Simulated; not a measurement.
## Al2O3: single-point calculation (part 2 of 2)

Al2O3 (60 atoms in the cell); DFT PBE, scalar-relativistic, plane waves, PAW, no spin polarisation; cutoff 420 eV, 2×2×1 k-mesh, Gaussian smearing of 0.05 eV. The structure derives from a Materials Project entry.

What the program printed, continued
```
--- Forces (eV/Å), atoms counted from 1 ---
  atom   1  Al     0.04722244    -0.02612859    -0.00001433
  atom   2  Al     0.04722244    -0.02612859    -0.00001433
  atom   3  Al     0.04722244    -0.02612859    -0.00001433
  atom   4  Al     0.04722244    -0.02612859    -0.00001433
  atom   5  Al     0.04722244    -0.02612859    -0.00001433
  atom   6  Al     0.04722244    -0.02612859    -0.00001433
  atom   7  Al    -0.04722244     0.02612859     0.00001433
  atom   8  Al    -0.04722244     0.02612859     0.00001433
  atom   9  Al    -0.04722244     0.02612859     0.00001433
  atom  10  Al    -0.04722244     0.02612859     0.00001433
  atom  11  Al    -0.04722244     0.02612859     0.00001433
  atom  12  Al    -0.04722244     0.02612859     0.00001433
  atom  13  Al     0.04782327     0.02575090     0.00001351
  atom  14  Al     0.04782327     0.02575090     0.00001351
  atom  15  Al     0.04782327     0.02575090     0.00001351
  atom  16  Al     0.04782327     0.02575090     0.00001351
  atom  17  Al     0.04782327     0.02575090     0.00001351
  atom  18  Al     0.04782327     0.02575090     0.00001351
  atom  19  Al    -0.04782327    -0.02575090    -0.00001351
  atom  20  Al    -0.04782327    -0.02575090    -0.00001351
  atom  21  Al    -0.04782327    -0.02575090    -0.00001351
  atom  22  Al    -0.04782327    -0.02575090    -0.00001351
  atom  23  Al    -0.04782327    -0.02575090    -0.00001351
  atom  24  Al    -0.04782327    -0.02575090    -0.00001351
  atom  25  O     -0.15123951     0.10995631     0.00001957
  atom  26  O     -0.15123951     0.10995631     0.00001957
  atom  27  O     -0.15123951     0.10995631     0.00001957
  atom  28  O     -0.15123951     0.10995631     0.00001957
  atom  29  O     -0.15123951     0.10995631     0.00001957
  atom  30  O     -0.15123951     0.10995631     0.00001957
  atom  31  O      0.00000000    -0.00000000    -0.00000000
  atom  32  O      0.00000000    -0.00000000    -0.00000000
  atom  33  O      0.00000000     0.00000000     0.00000000
  atom  34  O      0.00000000    -0.00000000    -0.00000000
  atom  35  O     -0.00000000     0.00000000     0.00000000
  atom  36  O     -0.00000000     0.00000000    -0.00000000
  atom  37  O      0.15422302     0.11278887     0.00005241
  atom  38  O      0.15422302     0.11278887     0.00005241
  atom  39  O      0.15422302     0.11278887     0.00005241
  atom  40  O      0.15422302     0.11278887     0.00005241
  atom  41  O      0.15422302     0.11278887     0.00005241
  atom  42  O      0.15422302     0.11278887     0.00005241
  atom  43  O     -0.15422302    -0.11278887    -0.00005241
  atom  44  O     -0.15422302    -0.11278887    -0.00005241
  atom  45  O     -0.15422302    -0.11278887    -0.00005241
  atom  46  O     -0.15422302    -0.11278887    -0.00005241
  atom  47  O     -0.15422302    -0.11278887    -0.00005241
  atom  48  O     -0.15422302    -0.11278887    -0.00005241
  atom  49  O      0.15123951    -0.10995631    -0.00001957
  atom  50  O      0.15123951    -0.10995631    -0.00001957
  atom  51  O      0.15123951    -0.10995631    -0.00001957
  atom  52  O      0.15123951    -0.10995631    -0.00001957
  atom  53  O      0.15123951    -0.10995631    -0.00001957
  atom  54  O      0.15123951    -0.10995631    -0.00001957
  atom  55  O      0.00000000     0.00000000    -0.00000000
  atom  56  O     -0.00000000    -0.00000000     0.00000000
  atom  57  O      0.00000000     0.00000000    -0.00000000
  atom  58  O     -0.00000000     0.00000000    -0.00000000
  atom  59  O      0.00000000     0.00000000    -0.00000000
  atom  60  O     -0.00000000     0.00000000     0.00000000
  max |Σ_I F_I| component: 2.50e-16 eV/Å
--- Band table (eV) ---
  k-point 0: bands = ["-16.0682", "-15.9957", "-15.4732", "-15.4732", "-15.4700", "-15.4699", "-15.4373", "-15.4373", "-15.4127", "-15.4126", "-15.3378", "-15.3378", "-15.3204", "-15.3204", "-14.9847", "-14.9847", "-14.9781", "-14.9781", "-14.8570", "-14.8570", "-14.8534", "-14.8534", "-14.7551", "-14.7290", "-13.4673", "-13.3939", "-13.3914", "-13.3548", "-13.3185", "-13.3185", "-13.2968", "-13.2968", "-13.2773", "-13.2773", "-13.2605", "-13.2605", "-3.8443", "-3.5854", "-3.5854", "-3.4478",
      "-3.4478", "-3.4061", "-3.4061", "-3.3469", "-3.1085", "-3.1085", "-3.0826", "-3.0826", "-2.9351", "-2.9351", "-2.6917", "-2.6917", "-2.6227", "-2.6221", "-2.3794", "-2.3794", "-2.1371", "-2.1371", "-1.8903", "-1.8903", "-1.8623", "-1.8621", "-1.7733", "-1.5720", "-1.5720", "-1.4239", "-1.4239", "-1.3917", "-1.3758", "-1.3450", "-0.8861", "-0.8861", "-0.8632", "-0.8626", "-0.8021", "-0.8021", "-0.8018", "-0.8016", "-0.7839", "-0.7839",
      "-0.7839", "-0.7784", "-0.7783", "-0.7669", "-0.7669", "-0.7367", "-0.7367", "-0.6105", "-0.6105", "-0.4578", "-0.4578", "-0.4399", "-0.4399", "-0.3792", "-0.3768", "-0.2022", "-0.2022", "-0.1346", "-0.1198", "0.1079", "0.1081", "0.1817", "0.1817", "0.3172", "0.3177", "0.4015", "0.4015", "0.4882", "0.4882", "0.6532", "0.8197", "0.8197", "0.8556", "0.8556", "0.9187", "0.9187", "0.9386", "0.9386", "1.2451", "1.5488",
      "1.7984", "1.7984", "1.8064", "1.8064", "1.8102", "1.9393", "1.9393", "1.9447", "1.9447", "2.0449", "2.0466", "2.1039", "2.1039", "2.1136", "2.1136", "2.2506", "2.2506", "2.2638", "2.2638", "2.3297", "2.7885", "2.8260", "2.8293", "2.8492", "6.3715", "7.9153", "8.8456", "8.8459", "9.0238", "9.2663", "9.2663", "9.3431", "9.3437", "9.6960", "9.6960", "9.7116", "9.7116", "9.7469", "9.7469", "9.7709",
      "9.9253", "10.3919", "10.3919", "10.4720", "10.4720", "10.9327"]
  k-point 1: bands = ["-15.8927", "-15.8927", "-15.8434", "-15.8434", "-15.5104", "-15.5104", "-15.4688", "-15.4688", "-15.2497", "-15.2497", "-15.2420", "-15.2420", "-15.0671", "-15.0671", "-15.0622", "-15.0622", "-14.9762", "-14.9762", "-14.9466", "-14.9466", "-14.8219", "-14.8219", "-14.8197", "-14.8197", "-13.4281", "-13.4281", "-13.3746", "-13.3746", "-13.3264", "-13.3264", "-13.2891", "-13.2891", "-13.2833", "-13.2833", "-13.2544", "-13.2544", "-3.5757", "-3.5757", "-3.5249", "-3.5249",
      "-3.4074", "-3.4074", "-3.2367", "-3.2367", "-3.2091", "-3.2091", "-3.1557", "-3.1557", "-3.0198", "-3.0198", "-2.8497", "-2.8497", "-2.5130", "-2.5130", "-2.4534", "-2.4534", "-2.2096", "-2.2096", "-2.0988", "-2.0988", "-1.7125", "-1.7125", "-1.5500", "-1.5500", "-1.3534", "-1.3534", "-1.3008", "-1.3008", "-1.2115", "-1.2115", "-1.1907", "-1.1907", "-0.9877", "-0.9877", "-0.8885", "-0.8885", "-0.8590", "-0.8590", "-0.8509", "-0.8509",
      "-0.8466", "-0.8466", "-0.8462", "-0.8462", "-0.6450", "-0.6450", "-0.5399", "-0.5399", "-0.3473", "-0.3473", "-0.3396", "-0.3396", "-0.3376", "-0.3376", "-0.3290", "-0.3290", "-0.3261", "-0.3261", "-0.1721", "-0.1721", "0.3986", "0.3986", "0.4510", "0.4510", "0.4647", "0.4647", "0.5506", "0.5506", "0.7557", "0.7557", "0.7693", "0.7693", "0.7904", "0.7904", "0.8217", "0.8217", "0.9090", "0.9090", "0.9486", "0.9486",
      "1.8703", "1.8703", "1.8873", "1.8873", "1.9175", "1.9175", "1.9425", "1.9425", "1.9474", "1.9474", "2.0860", "2.0860", "2.1152", "2.1152", "2.1744", "2.1744", "2.1824", "2.1824", "2.2087", "2.2087", "2.8084", "2.8084", "2.8383", "2.8383", "7.3812", "7.3812", "8.2525", "8.2525", "9.1338", "9.1338", "9.3682", "9.3682", "9.7607", "9.7607", "9.7694", "9.7694", "9.9097", "9.9097", "9.9378", "9.9378",
      "10.3564", "10.3564", "10.4778", "10.4778", "10.5276", "10.5276"]
  k-point 2: bands = ["-15.8965", "-15.8965", "-15.8339", "-15.8339", "-15.5026", "-15.5026", "-15.4885", "-15.4885", "-15.2044", "-15.2044", "-15.1930", "-15.1930", "-15.0696", "-15.0696", "-15.0671", "-15.0671", "-15.0604", "-15.0604", "-15.0577", "-15.0577", "-14.7707", "-14.7707", "-14.7537", "-14.7537", "-13.4208", "-13.4208", "-13.3605", "-13.3605", "-13.3533", "-13.3533", "-13.3204", "-13.3204", "-13.2521", "-13.2521", "-13.2496", "-13.2496", "-3.6048", "-3.6048", "-3.6041", "-3.6041",
      "-3.5802", "-3.5802", "-3.3035", "-3.3035", "-3.2976", "-3.2976", "-3.1177", "-3.1177", "-2.9575", "-2.9575", "-2.8641", "-2.8641", "-2.2979", "-2.2979", "-2.1986", "-2.1986", "-2.0135", "-2.0135", "-1.8156", "-1.8156", "-1.6163", "-1.6163", "-1.4752", "-1.4752", "-1.4090", "-1.4090", "-1.3629", "-1.3629", "-1.3440", "-1.3440", "-1.3159", "-1.3159", "-1.1393", "-1.1393", "-1.0952", "-1.0952", "-0.9255", "-0.9255", "-0.9079", "-0.9079",
      "-0.8478", "-0.8478", "-0.7030", "-0.7030", "-0.6195", "-0.6195", "-0.4716", "-0.4716", "-0.4415", "-0.4415", "-0.4189", "-0.4189", "-0.4135", "-0.4135", "-0.3307", "-0.3307", "-0.3011", "-0.3011", "0.1754", "0.1754", "0.3007", "0.3007", "0.3210", "0.3210", "0.3332", "0.3332", "0.5430", "0.5430", "0.6143", "0.6143", "0.6217", "0.6217", "0.6386", "0.6386", "0.6713", "0.6713", "1.1331", "1.1331", "1.3203", "1.3203",
      "1.6796", "1.6796", "1.7856", "1.7856", "1.9035", "1.9035", "2.0495", "2.0495", "2.0823", "2.0823", "2.1410", "2.1410", "2.2437", "2.2437", "2.2621", "2.2621", "2.3978", "2.3978", "2.4583", "2.4583", "2.4754", "2.4754", "2.5039", "2.5039", "7.3854", "7.3854", "8.6369", "8.6369", "9.0911", "9.0911", "9.2442", "9.2442", "9.6458", "9.6458", "9.9192", "9.9192", "9.9854", "9.9854", "10.1459", "10.1459",
      "10.2081", "10.2081", "10.5478", "10.5478", "10.5618", "10.5618"]
  k-point 3: bands = ["-15.8423", "-15.8423", "-15.7871", "-15.7871", "-15.6394", "-15.6394", "-15.6100", "-15.6100", "-15.0831", "-15.0830", "-15.0680", "-15.0680", "-15.0651", "-15.0651", "-15.0560", "-15.0559", "-15.0474", "-15.0474", "-15.0463", "-15.0463", "-14.8372", "-14.8372", "-14.8172", "-14.8172", "-13.4073", "-13.4073", "-13.3725", "-13.3725", "-13.3468", "-13.3468", "-13.3277", "-13.3277", "-13.2545", "-13.2520", "-13.2498", "-13.2473", "-3.9363", "-3.9360", "-3.6597", "-3.6595",
      "-3.4958", "-3.4958", "-3.1709", "-3.1709", "-3.0843", "-3.0843", "-3.0750", "-3.0746", "-2.9472", "-2.9472", "-2.7061", "-2.7059", "-2.1635", "-2.1635", "-1.9568", "-1.9568", "-1.9485", "-1.9485", "-1.8402", "-1.8402", "-1.8318", "-1.8315", "-1.7705", "-1.7705", "-1.6188", "-1.6188", "-1.5606", "-1.5606", "-1.4127", "-1.4127", "-1.2695", "-1.2695", "-1.1123", "-1.1123", "-0.9445", "-0.9445", "-0.9131", "-0.9129", "-0.8508", "-0.8508",
      "-0.8363", "-0.8356", "-0.8023", "-0.8023", "-0.5882", "-0.5870", "-0.5506", "-0.5506", "-0.5441", "-0.5441", "-0.4541", "-0.4541", "-0.3985", "-0.3973", "-0.3730", "-0.3730", "-0.2079", "-0.2079", "0.0318", "0.0318", "0.0525", "0.0531", "0.3946", "0.3946", "0.5397", "0.5400", "0.5770", "0.5770", "0.5948", "0.5953", "0.7405", "0.7405", "0.8470", "0.8470", "0.8848", "0.8851", "1.0501", "1.0501", "1.2201", "1.2201",
      "1.7810", "1.7831", "1.8086", "1.8105", "1.9167", "1.9167", "1.9974", "1.9974", "2.1053", "2.1053", "2.1273", "2.1294", "2.1393", "2.1415", "2.1898", "2.1898", "2.4302", "2.4302", "2.4549", "2.4549", "2.4997", "2.4997", "2.5124", "2.5124", "7.6555", "7.6555", "8.5667", "8.5667", "8.6727", "8.6727", "8.9743", "8.9743", "9.8038", "9.8038", "10.0071", "10.0080", "10.0447", "10.0447", "10.2675", "10.2675",
      "10.5266", "10.5266", "10.5887", "10.5896", "10.6891", "10.6891"]
```

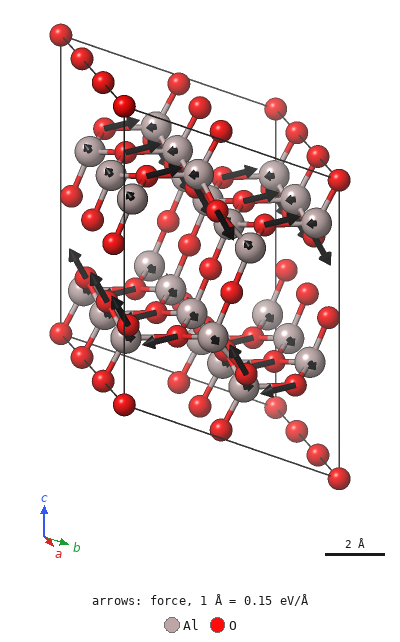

Fig. 1: Forces on the atoms as black arrows (ball-and-stick view of the cell of the calculation, seen slightly off an axis). The largest act on O25, O26, O27, O28, O29, O30 and 18 more (0.19 eV/Å). Atoms are counted from 1 in the order of the input and aren't labelled in the picture. 

Summary

| quantity | value |
| --- | --- |
| outcome | converged |
| space group (tolerance 0.01 Å) | Pnnm (58) |
| electrons treated | 288 |
| free energy | −33411.8981 eV |
| Fermi energy | 4.610 eV |
| gap on the k-point mesh | 3.52 eV |
| largest force (length of the vector) | 0.191 eV/Å |
| wall time | 4.6 s (CPU time 17 s) |
| peak memory | 3.1 GiB |

Remarks

The program warns: the structure was made exactly symmetric. The mesh needn't hold the band edges, so the true gap of this method can differ. The k-point mesh may be coarse for a cell of this size, so the results may not be converged.

Hardware used: 4 threads of Intel Xeon 6975P-C (Granite Rapids). The host was shared, and the program was a development build.
